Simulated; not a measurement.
## Band-structure calculation, with input and output: Ta2C (part 2 of 2)

Ta2C (slab, 9 atoms in the cell); DFT PBE, scalar-relativistic, plane waves, PAW, no spin polarisation; cutoff 420 eV, 12×12×1 k-mesh, Gaussian smearing of 0.1 eV. The structure derives from an entry of the Crystallography Open Database. It belongs to a series of runs on one base structure; here: bands of the relaxed slab.

Geometry of the input (Å; fractional positions):
```
3.1216  0.0000  0.0000
-1.5608  2.7034  0.0000
0.0000  0.0000  27.4327
Ta 0.6667  0.3333  0.2743
C  0.0000  0.0000  0.3188
Ta 0.3333  0.6667  0.3642
Ta 0.6667  0.3333  0.4546
C  0.0000  0.0000  0.5000
Ta 0.3333  0.6667  0.5454
Ta 0.6667  0.3333  0.6358
C  0.0000  0.0000  0.6812
Ta 0.3333  0.6667  0.7257
```

**Output, continued**
```
  k-point 0: bands = ["-60.2826", "-60.2825", "-60.0376", "-60.0353", "-59.9917", "-59.9614", "-27.1425", "-27.1330", "-26.8453", "-26.6013", "-26.4742", "-26.4742", "-26.4742", "-26.4742", "-26.4235", "-26.3348", "-26.3348", "-26.3256", "-26.3256", "-26.2771", "-26.2771", "-26.2362", "-26.2362", "-26.2170", "-5.0707", "-4.9505", "-4.7393", "0.3987", "0.6885", "0.9671", "3.9423", "3.9423", "3.9710", "3.9710", "4.1666", "4.1666", "4.9599", "5.4834", "6.1383", "6.8077", "7.1535", "7.3537", "7.6595", "7.6595", "7.6723", "7.8830", "7.8830", "8.2147", "8.2147", "9.1006", "9.1006", "9.5963", "9.5963", "10.3002", "10.3002", "10.4237", "10.4237", "10.8581", "10.8581", "10.9524", "11.1619", "11.1619", "11.4377", "11.9019", "12.0738", "12.2869", "13.0323", "13.7362", "13.8318"]
  k-point 1: bands = ["-60.2803", "-60.2803", "-60.0351", "-60.0329", "-59.9893", "-59.9598", "-27.1318", "-27.1239", "-26.8373", "-26.6093", "-26.5188", "-26.5060", "-26.4844", "-26.4843", "-26.4335", "-26.3728", "-26.3512", "-26.3452", "-26.3337", "-26.3149", "-26.2864", "-26.2640", "-26.2407", "-26.2148", "-4.9500", "-4.8445", "-4.6479", "0.6021", "0.8851", "1.1612", "3.5754", "3.6214", "3.7509", "3.9690", "4.0038", "4.2076", "5.2458", "5.5609", "6.2218", "6.6954", "7.1015", "7.2945", "7.5056", "7.5234", "7.7788", "7.8097", "7.9048", "8.0304", "8.3913", "8.7545", "8.9475", "9.4219", "9.4842", "10.1505", "10.1888", "10.5349", "10.7710", "10.7927", "11.0380", "11.0883", "11.2548", "11.6466", "12.0338", "12.2737", "12.3772", "12.5495", "13.3065", "13.8471", "14.0439"]
  k-point 2: bands = ["-60.2740", "-60.2740", "-60.0282", "-60.0265", "-59.9827", "-59.9555", "-27.1035", "-27.0996", "-26.8187", "-26.6637", "-26.6254", "-26.5705", "-26.5119", "-26.5118", "-26.4929", "-26.4682", "-26.4282", "-26.3931", "-26.3734", "-26.3555", "-26.3138", "-26.3101", "-26.2548", "-26.2220", "-4.6271", "-4.5613", "-4.4024", "1.1407", "1.4041", "1.6816", "2.8042", "2.9758", "3.2039", "4.0208", "4.0619", "4.2766", "5.3258", "5.5564", "6.2044", "6.4543", "6.7909", "6.9303", "6.9602", "7.0501", "7.4446", "8.1688", "8.3309", "8.3930", "8.5508", "8.8491", "9.0944", "9.3175", "9.4822", "9.9727", "10.1284", "10.7520", "10.8841", "11.1505", "11.2230", "11.4247", "11.5195", "12.5864", "12.7460", "12.8599", "13.1453", "13.2760", "13.8967", "14.1716", "14.3665"]
  k-point 18: bands = ["-60.2440", "-60.2440", "-59.9954", "-59.9954", "-59.9429", "-59.9429", "-26.9863", "-26.9863", "-26.9147", "-26.9128", "-26.8907", "-26.8907", "-26.7787", "-26.7432", "-26.7432", "-26.7068", "-26.6561", "-26.6411", "-26.6411", "-26.5664", "-26.4388", "-26.4388", "-26.3335", "-26.3335", "-3.3490", "-3.3454", "-3.2128", "2.1716", "2.1716", "2.2777", "2.2777", "2.4613", "2.4613", "3.7473", "3.8134", "3.9459", "5.5465", "5.9953", "6.1952", "6.1952", "6.4951", "6.4951", "7.1631", "7.1631", "7.6016", "7.7274", "9.7628", "9.9672", "9.9672", "10.3245", "10.3245", "10.8148", "10.8148", "10.8485", "10.9084", "10.9084", "12.0675", "12.0675", "12.6026", "12.6026", "13.6275", "14.1095", "14.1095", "14.2604", "14.9905", "15.3220", "15.9888", "16.0893", "16.0893"]
--- Löwdin populations: 9 sites ---
  site symbol       q [e]
     0     Ta     12.5279
     1      C      4.7416
     2     Ta     12.5165
     3     Ta     12.5164
     4      C      4.7727
     5     Ta     12.5164
     6     Ta     12.5165
     7      C      4.7416
     8     Ta     12.5279
  spilling = 0.006916 (of n_electrons = 90.000000)
```

**File populations.tsv**
```
# site	symbol	l	j	q
# orbitals = lowdin
# n_electrons = 90.000000
# spilling = 0.006916
0	Ta	0_5S	-	1.964620
0	Ta	0_6S	-	0.796372
0	Ta	1_5P	-	5.978947
0	Ta	2_5D	-	3.787991
1	C	0_2S	-	1.295892
1	C	1_2P	-	3.445674
2	Ta	0_5S	-	1.952798
2	Ta	0_6S	-	0.708751
2	Ta	1_5P	-	5.984707
2	Ta	2_5D	-	3.870289
3	Ta	0_5S	-	1.952543
3	Ta	0_6S	-	0.711059
3	Ta	1_5P	-	5.984861
3	Ta	2_5D	-	3.867920
4	C	0_2S	-	1.300361
4	C	1_2P	-	3.472362
5	Ta	0_5S	-	1.952543
5	Ta	0_6S	-	0.711059
5	Ta	1_5P	-	5.984861
5	Ta	2_5D	-	3.867920
6	Ta	0_5S	-	1.952798
6	Ta	0_6S	-	0.708751
6	Ta	1_5P	-	5.984707
6	Ta	2_5D	-	3.870289
7	C	0_2S	-	1.295892
7	C	1_2P	-	3.445674
8	Ta	0_5S	-	1.964620
8	Ta	0_6S	-	0.796372
8	Ta	1_5P	-	5.978947
8	Ta	2_5D	-	3.787991
```

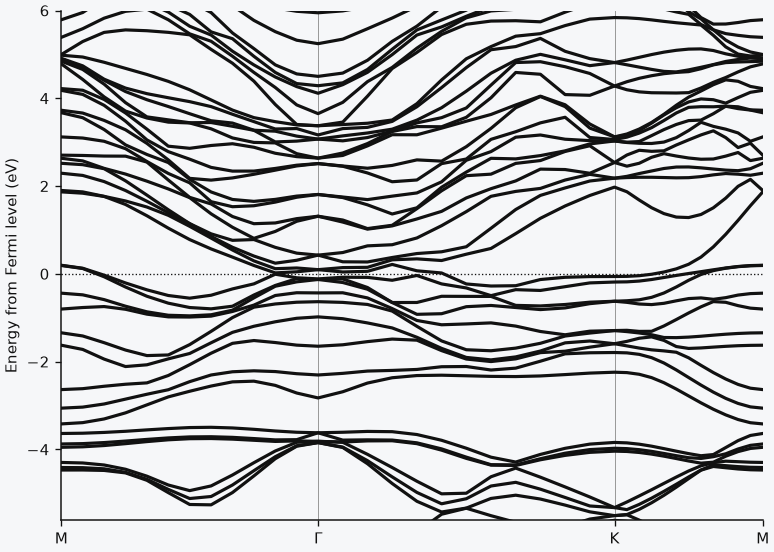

Band structure along M–Γ–K–M, with energies from the Fermi level. Bands cross the Fermi level: a metal at this level of theory.

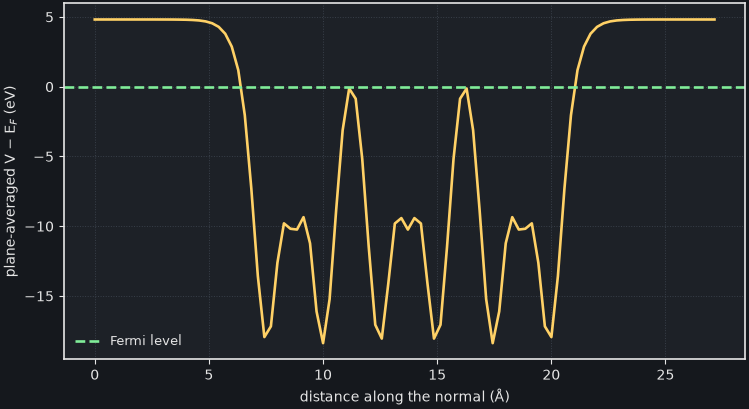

Plane average of the electrostatic potential energy of an electron across the cell, from the Fermi level. The vacuum level lies 4.82 eV above the Fermi level.

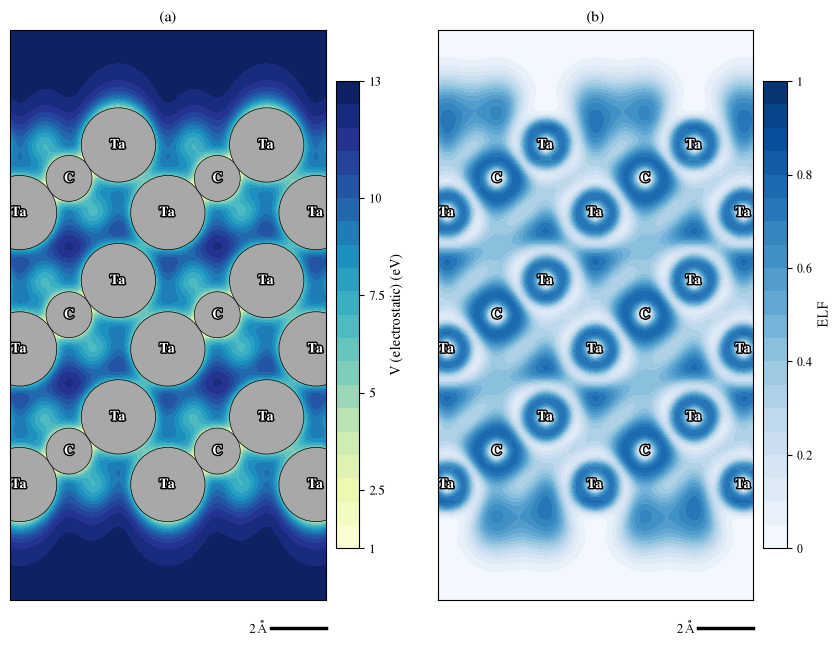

(a) electrostatic potential (local pseudopotential plus Hartree) felt by an electron; (b) electron localisation function on the (110) plane of the calculation cell, a cut from vacuum to vacuum. Grey discs, where drawn, cover atomic cores. The section cuts through Ta and C sites. Ta–C (2.18 Å): the ELF is about 0.25 at the midpoint (no shared pair; the contact is polar). Ta–Ta (3.06 Å): the ELF is about 0.25 at the midpoint (no localised pair between them). The strong features right at Ta lie inside the PAW spheres (semicore, d or f shells) and say nothing about bonding. The fields are those of the smooth PAW valence density.

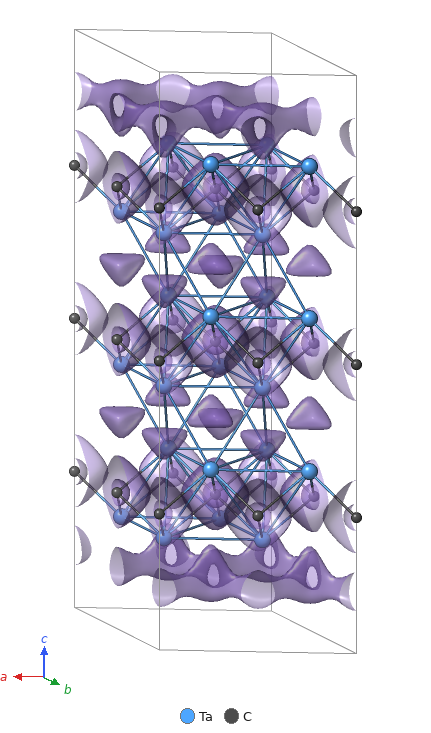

Isosurface of the electron localisation function at 0.55 (purple), seen at an oblique angle. Only the valence region is drawn (cores and ρ < 0.01 e/Å³ removed). Sticks mark near contacts. Counts are for one cell; the picture repeats the cell along the surface. Along the contacts the grid gives the following. Ta–C (2.18 Å): the ELF is about 0.25 at the midpoint (no shared pair; the contact is polar). Ta–Ta (3.06 Å): the ELF is about 0.25 at the midpoint (no shared electron pair).

**Results in brief**

- outcome: converged
- electrons treated: 90
- free energy: −60348.8454 eV
- work function, top face: 4.82 eV
- work function, bottom face: 4.82 eV
- Fermi energy: 7.786 eV
- gap on the k-point mesh: none (metallic)
- work function (upper face): 4.82 eV
- largest force (length of the vector): 0.002 eV/Å
- hardware: 2 threads of Arm Neoverse V1, 24 GiB of memory available, shared host
- wall time: 61 s (CPU time 2 min)
- peak memory: 0.75 GiB

**Notes**

The program warns: the exchange-correlation potential is rough where the density is thin. Spin–orbit coupling is left out, which matters for Ta.
